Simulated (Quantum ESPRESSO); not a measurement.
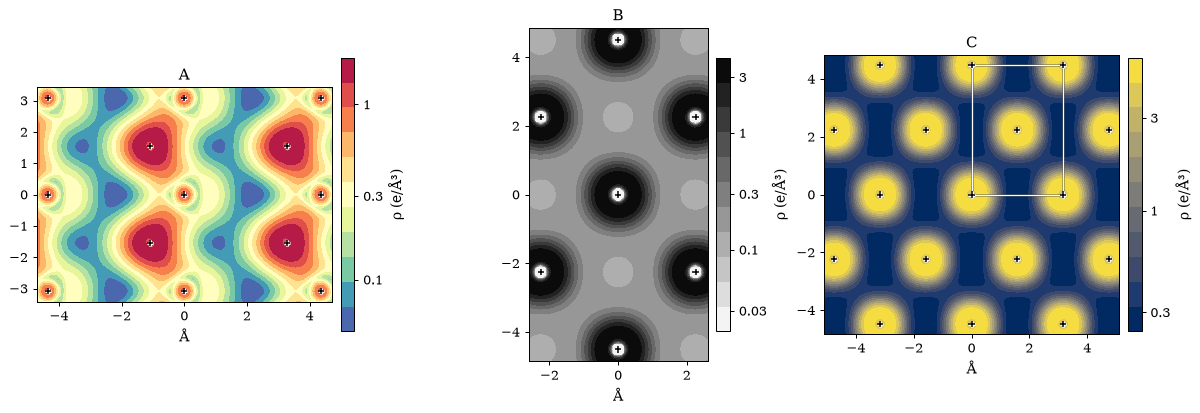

The valence pseudo-density of 3 systems, each on a plane through atoms (crosses mark nuclei in the plane).

Computed with Kohn-Sham DFT of a periodic cell, PBE, SSSP 1.3 efficiency PBE (Quantum ESPRESSO 7.5).

System 1: Zr, the (001) plane of the conventional cell. Space group Fm-3m.

```cif
data_structure
_symmetry_space_group_name_H-M 'P 1'
_symmetry_Int_Tables_number 1
_cell_length_a 4.5100
_cell_length_b 4.5100
_cell_length_c 4.5100
_cell_angle_alpha 90.000
_cell_angle_beta 90.000
_cell_angle_gamma 90.000
_cell_volume 91.73
loop_
_atom_site_label
_atom_site_type_symbol
_atom_site_fract_x
_atom_site_fract_y
_atom_site_fract_z
_atom_site_occupancy
Zr1 Zr 0.00000 0.00000 0.00000 1
Zr2 Zr 0.50000 0.50000 0.00000 1
Zr3 Zr 0.50000 0.00000 0.50000 1
Zr4 Zr 0.00000 0.50000 0.50000 1
```

System 2: SiC, the (011) plane of the conventional cell. Space group F-43m; computed pressure about 3 GPa in this cell.

System 3: Mo, the (011̄) plane of the conventional cell. Space group Im-3m; a cell that goes back to a database of computed crystals (as listed there, or changed since), not necessarily the ambient phase; computed pressure about −2 GPa in this cell.

```yaml
crystal:
  lattice:
    - [3.16762, 0.00000, 0.00000]
    - [0.00000, 3.16762, 0.00000]
    - [0.00000, 0.00000, 3.16762]
  atoms:
    - { symbol: Mo, position: [0.00000, 0.00000, 0.00000] }
    - { symbol: Mo, position: [0.50000, 0.50000, 0.50000] }
```

**Which map belongs to which system?**

Panel A is system 2, SiC: the plane holds Si and C. Si–C (1.89 Å): the density is about 0.89 e/Å³ at the midpoint. Panel B is system 1, Zr: the plane holds Zr. Zr–Zr (3.19 Å): ρ at the midpoint is about 0.17 e/Å³. Panel C is system 3, Mo: the plane holds Mo. Mo–Mo (2.74 Å): the density is about 0.37 e/Å³ at the midpoint.

Cost: 3 timed runs behind this (PBE single point) needed 11 to 12 s of wall time each, on one thread of Intel Xeon 6975P-C (Granite Rapids) or Intel Xeon Platinum 8259CL (Skylake/Cascade Lake). The hosts were shared, so the times are rough.
